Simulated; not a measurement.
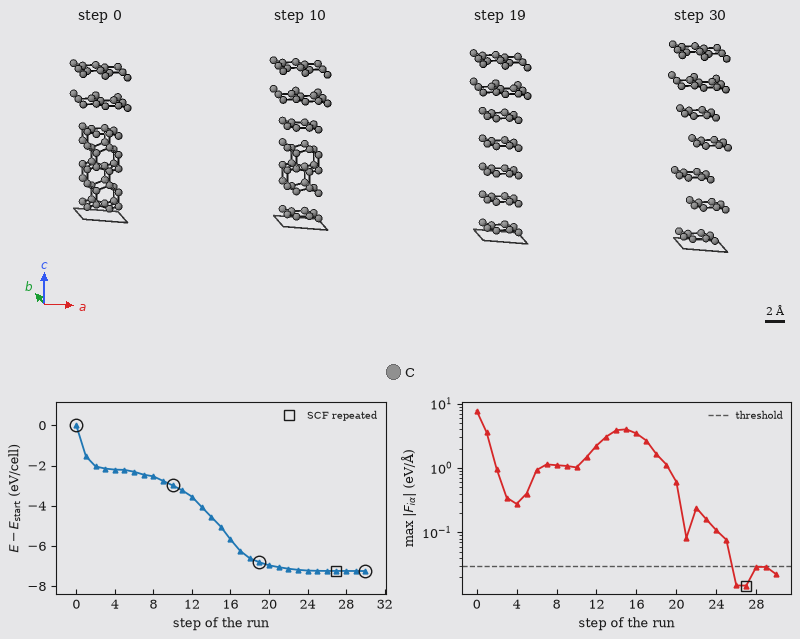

Frames of a relaxation of an interface cell of composition C, marked on the history of the run. The picture is a ball-and-stick view of the 2 × 2 repeat of the cell, outlined in the plane, without the vacuum, seen slightly off an axis.

Case: film shifted by (0, 0) in the plane.

Theory: DFT PBE+D3(BJ), scalar-relativistic, plane waves, PAW. Set-up: plane-wave cutoff 420 eV; k-point mesh 12 × 12 × 1; occupations gaussian; smearing width 0.05 eV; no spin polarisation; dipole correction; atoms relaxed in a fixed cell; force threshold 0.03 eV/Å; at most 70 steps.

What happens along the run?

Answer. Over 29 accepted moves (30 points after the start) the energy falls by 7.243 eV per cell of the calculation. Largest force component: 7.8 eV/Å at the start, 0.022 eV/Å at the end. 1 step only repeated the SCF at the same geometry. The largest move relative to the layer's centre is that of a C atom, 3.80 Å along the normal (−c). The cell stays as it was. Near-neighbour distances that change, for instance: C–C 1.559 → 3.921 Å, C–C 2.127 → 4.367 Å, C–C 1.559 → 3.785 Å, C–C 1.560 → 3.627 Å. Near contacts open, among them: C–C (1.56 → 3.59 Å), C–C (1.56 → 3.63 Å), C–C (1.56 → 3.79 Å), C–C (1.56 → 3.92 Å). Bond angles that change, for instance: C–C–C 109.0° → 120.0°. The run may lie on a higher electronic state than the lowest, so the end point isn't shown to be the ground-state structure. Cost: 9.8 min on 2 threads of Arm Neoverse V2, with other jobs on the host, peak memory 0.54 GiB. From step 0 to 10: a C atom moves most (1.31 Å), energy −2.985 eV per cell of the calculation. From step 10 to 19: a C atom moves most (1.55 Å), energy −3.819 eV per cell of the calculation. From step 19 to 30: C atoms move most (1.04 Å), energy −0.438 eV per cell of the calculation.

```json
{"step": "0", "E − E(0), meV/atom": "0.00", "largest force component, eV/Å": "7.7725", "note": ""}
{"step": "1", "E − E(0), meV/atom": "-109.80", "largest force component, eV/Å": "3.5794", "note": ""}
{"step": "2", "E − E(0), meV/atom": "-145.88", "largest force component, eV/Å": "0.9705", "note": ""}
{"step": "3", "E − E(0), meV/atom": "-153.54", "largest force component, eV/Å": "0.3478", "note": ""}
{"step": "4", "E − E(0), meV/atom": "-157.23", "largest force component, eV/Å": "0.2771", "note": ""}
{"step": "5", "E − E(0), meV/atom": "-158.11", "largest force component, eV/Å": "0.4016", "note": ""}
{"step": "6", "E − E(0), meV/atom": "-164.79", "largest force component, eV/Å": "0.9286", "note": ""}
{"step": "7", "E − E(0), meV/atom": "-175.24", "largest force component, eV/Å": "1.1397", "note": ""}
{"step": "8", "E − E(0), meV/atom": "-181.07", "largest force component, eV/Å": "1.1079", "note": ""}
{"step": "9", "E − E(0), meV/atom": "-197.25", "largest force component, eV/Å": "1.0788", "note": ""}
{"step": "10", "E − E(0), meV/atom": "-213.23", "largest force component, eV/Å": "1.0235", "note": ""}
{"step": "11", "E − E(0), meV/atom": "-230.97", "largest force component, eV/Å": "1.4762", "note": ""}
{"step": "12", "E − E(0), meV/atom": "-253.20", "largest force component, eV/Å": "2.2307", "note": ""}
{"step": "13", "E − E(0), meV/atom": "-289.34", "largest force component, eV/Å": "3.0919", "note": ""}
{"step": "14", "E − E(0), meV/atom": "-324.68", "largest force component, eV/Å": "3.8852", "note": ""}
{"step": "15", "E − E(0), meV/atom": "-359.84", "largest force component, eV/Å": "4.0019", "note": ""}
{"step": "16", "E − E(0), meV/atom": "-405.14", "largest force component, eV/Å": "3.4466", "note": ""}
{"step": "17", "E − E(0), meV/atom": "-445.39", "largest force component, eV/Å": "2.6669", "note": ""}
{"step": "18", "E − E(0), meV/atom": "-471.98", "largest force component, eV/Å": "1.6427", "note": ""}
{"step": "19", "E − E(0), meV/atom": "-486.04", "largest force component, eV/Å": "1.1336", "note": ""}
{"step": "21", "E − E(0), meV/atom": "-503.51", "largest force component, eV/Å": "0.0822", "note": ""}
{"step": "22", "E − E(0), meV/atom": "-509.11", "largest force component, eV/Å": "0.2402", "note": ""}
{"step": "23", "E − E(0), meV/atom": "-513.03", "largest force component, eV/Å": "0.1594", "note": ""}
{"step": "24", "E − E(0), meV/atom": "-515.67", "largest force component, eV/Å": "0.1076", "note": ""}
{"step": "25", "E − E(0), meV/atom": "-516.61", "largest force component, eV/Å": "0.0768", "note": ""}
{"step": "26", "E − E(0), meV/atom": "-517.03", "largest force component, eV/Å": "0.0149", "note": ""}
{"step": "27", "E − E(0), meV/atom": "-517.03", "largest force component, eV/Å": "0.0149", "note": "same geometry, SCF repeated"}
{"step": "28", "E − E(0), meV/atom": "-517.07", "largest force component, eV/Å": "0.0291", "note": ""}
{"step": "29", "E − E(0), meV/atom": "-517.26", "largest force component, eV/Å": "0.0290", "note": ""}
{"step": "30", "E − E(0), meV/atom": "-517.33", "largest force component, eV/Å": "0.0223", "note": ""}
```
